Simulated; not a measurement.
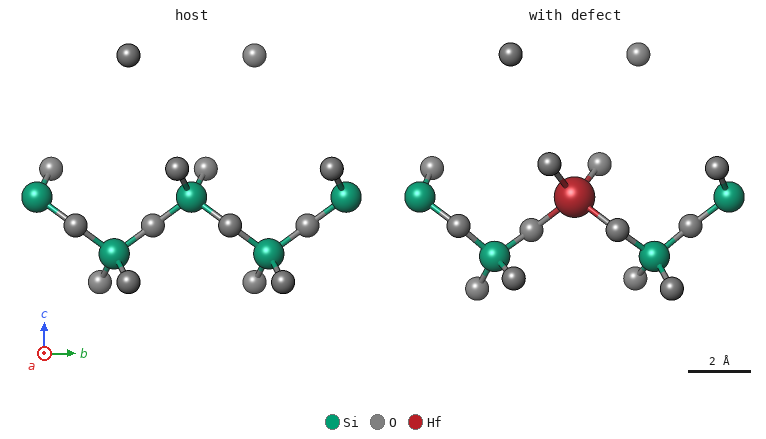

Left: perfect SiO2. Right: the same region with one point defect, after relaxing the atoms in a supercell of 48 sites. The picture is a ball-and-stick view of the atoms within 5.4 Å of one point, in a slice 3.4 Å thick across the line of sight, seen along the a axis.

These are results of DFT PBE, scalar-relativistic, plane waves, PAW, not measurements. Settings: plane-wave cutoff 420 eV; k-point mesh 2 × 2 × 2; occupations gaussian; smearing width 0.01 eV; collinear spin. The cell is small and the k-mesh coarse, so the numbers are rough. A uniform background neutralises the charged cell. The axes drawn are those of the host's conventional cell.

> Which defect is it?

A silicon atom is replaced by hafnium.

The charge state of the cell is +1.

> What does the relaxation do around it?

In the host the Si atom has 4 O at 1.63 Å; the Hf atom ends with 4 O at 1.94 Å. Of the host's atoms, an oxygen atom moves furthest from its site, by 0.41 Å.

Wall time of the runs with 48 atoms in the input, where recorded: PBE single point, 12 s; PBE relaxation, 5.5 min. They ran on 4 threads of Arm Neoverse V1. Each time covers all that its run computed. The machines were shared, so the times are rough. The program was a development build.
